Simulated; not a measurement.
Input of the run:

```yaml
crystal:
  lattice:
    - [5.175256, 0.0, 0.0]
    - [0.0, 5.175256, 0.0]
    - [0.0, 0.0, 5.175256]
  atoms:
    - { symbol: Sn, position: [0.0, 0.0, 0.0] }
    - { symbol: Sn, position: [0.5, 0.0, 0.5] }
    - { symbol: Sn, position: [0.5, 0.5, 0.0] }
    - { symbol: Sn, position: [0.0, 0.5, 0.5] }
    - { symbol: O, position: [0.661098, 0.838902, 0.161098] }
    - { symbol: O, position: [0.838902, 0.161098, 0.661098] }
    - { symbol: O, position: [0.161098, 0.661098, 0.838902] }
    - { symbol: O, position: [0.338902, 0.338902, 0.338902] }
    - { symbol: O, position: [0.661098, 0.661098, 0.661098] }
    - { symbol: O, position: [0.838902, 0.338902, 0.161098] }
    - { symbol: O, position: [0.161098, 0.838902, 0.338902] }
    - { symbol: O, position: [0.338902, 0.161098, 0.838902] }
hamiltonian:
  xc: pbesol
  pseudopotentials: { kind: paw }
kpoints:
  mp_grid: { grid: [5, 5, 5] }
  band_path:
    path:
      - [[0.0, 0.0, 0.0], [0.0, 0.5, 0.0], [0.5, 0.5, 0.0], [0.0, 0.0, 0.0], [0.5, 0.5, 0.5], [0.0, 0.5, 0.0]]
      - [[0.5, 0.5, 0.0], [0.5, 0.5, 0.5]]
    npoints: 10
scf:
  occupations: { method: fermi_dirac, width: 0.05 }
  n_extra_bands: 30
output:
  forces: true
  stress: true
  eigenvalues: true
  fatbands: true
```

System: SnO₂, space group Pa-3 (No. 205), 12 atoms in the cell.

Computed with an electronic-structure code: PBEsol, built-in PAW, no spin polarisation, no spin-orbit coupling, 5×5×5 k mesh, 420 eV cutoff, Fermi-Dirac smearing of 0.05 eV.

What does the calculation give for the electronic structure? The path is Γ–X–M–Γ–R–X|M–R.

The bands leave a gap. The gap along this path is 0.50 eV and indirect, from the valence-band top between X and M to the conduction-band bottom at Γ; the smallest direct gap is 0.57 eV, at Γ. At X the top valence band lies only 0.01 eV lower. The top valence band spans 0.6 eV and the lowest conduction band 4.4 eV. The direct gaps are 4.75 eV at M, 3.58 eV at X and 0.57 eV at Γ.

The PAW data sets were made with another functional. LDA, GGA and most meta-GGA functionals understate gaps. The cell is at −7 GPa in this functional. The usual form of SnO2 is rutile.

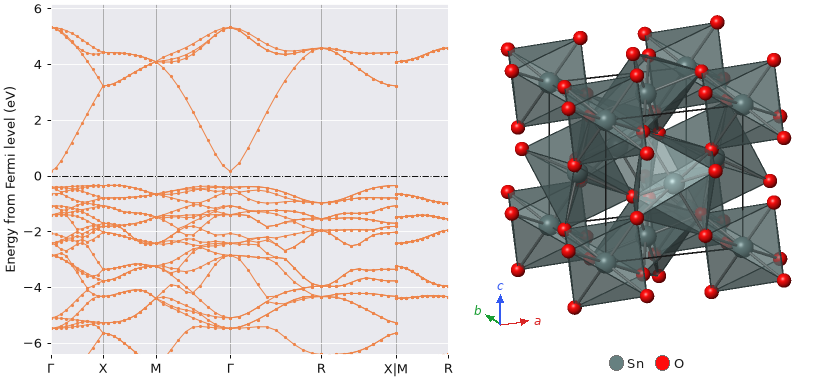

Band structure, beside the structure. Energies are counted from the Fermi level.

The PBEsol band structure behind this (12 atoms in its input) took 14 s of wall time on 4 threads of AMD EPYC 7R43 (Zen 3), with a peak memory of 0.75 GiB. Command: `dft run input.yaml --threads 4 --pin off --max-ram 11264MiB --backend cpu --events-out ev --progress --plain --runs-dir out`. The host was shared, so the time is rough. The program was a development build.
